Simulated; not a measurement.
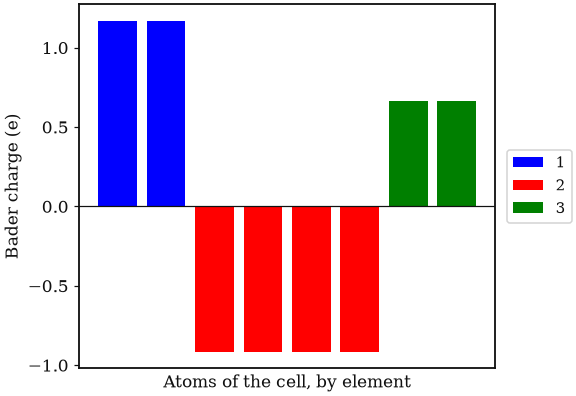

Bader charges of the atoms (positive: electrons lost).

System: CuAgO2, space group C2/m (No. 12), 8 atoms in the cell.

Method: DFT with PBE, PAW plane waves, Ueff = 1.94 eV on Cu d, spin-polarised, 4×7×3 k mesh, 420 eV cutoff.

Q: Which number is which element?

A: 1 is Cu; 2 is O; 3 is Ag. The Bader charges are Cu +1.17 e, Ag +0.66 e and O −0.92 e.

The atoms aren't at rest in this cell (largest force 0.7 eV/Å), so the relaxed material can differ. Some starting moments didn't survive the run. The cell is at 9 GPa in this functional.

The run behind this (8 atoms in its input) took 1.9 min on one thread (processor not recorded). The program was a development build.
